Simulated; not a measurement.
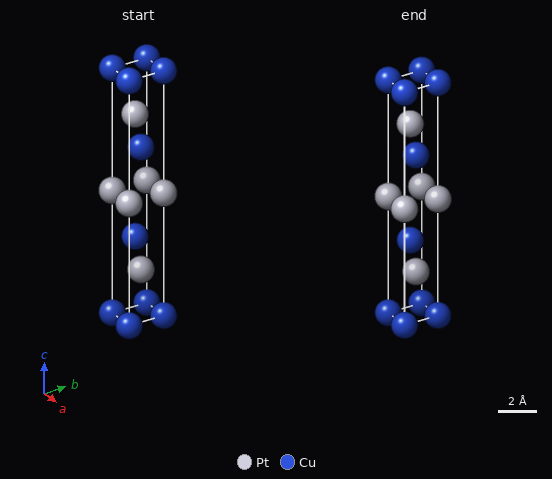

The structure of a crystal of CuPt (a generated structure, set up in R-3m) (coarse preliminary run) before (left) and after (right) a relaxation, at one scale.

The picture is a spheres-only view of the conventional cell (3 times the calculation's cell), seen slightly off an axis. Lengths and directions refer to the drawn axes.

Case: Au → Cu, Pd → Pt on all its sites, cell and atoms relaxed.

The calculation used an electronic-structure code, DFT PBE, scalar-relativistic, plane waves, PAW.

Input
```yaml
crystal:
  lattice:
    - [1.4121635068, 0.8153129808, 4.5624037389]
    - [-1.4121635068, 0.8153129808, 4.5624037389]
    - [0.0, -1.6306259616, 4.5624037389]
  atoms:
    - { symbol: Pt, position: [0.5, 0.5, 0.5] }
    - { symbol: Cu, position: [0.0, 0.0, 0.0] }
basis:
  ecutwfc: 420
kpoints:
  mp_grid: { grid: [9, 9, 9] }
hamiltonian:
  xc: pbe
scf:
  occupations: { method: gaussian, width: 0.1 }
output:
  forces: true
  stress: true
  eigenvalues: true
relax:
  adjacent_minimum: "off"
  f_tol: 0.05
  max_steps: 60
  cell: { stress_tol: 0.5 }
```

**What changed between the two?**

No atom moves by more than 0.005 Å relative to the cell. Cell: a = b 2.824 → 2.729 Å (−3.4 %), c 13.687 → 13.016 Å (−4.9 %). Volume −11.2 %. Near-neighbour distances that change, for instance: Pt1–Cu2 2.804 → 2.681 Å, Cu2–Cu2 2.824 → 2.729 Å, Pt1–Pt1 2.824 → 2.729 Å. The space group stays R-3m (No. 166). After 3 accepted moves (4 points after the start) the energy has fallen by 0.215 eV per cell of the calculation. All forces vanish by symmetry, so only the cell relaxes. The pressure goes from −17.00 to −0.11 GPa. The SCF was repeated once at an unchanged geometry on a basis and grid sized afresh for the cell, which shifted the energy by 2.3 meV per cell of the calculation at most.

The PBE cell relaxation behind this (2 atoms in its input) took 9.2 s on one thread (processor not recorded). The program was a development build.
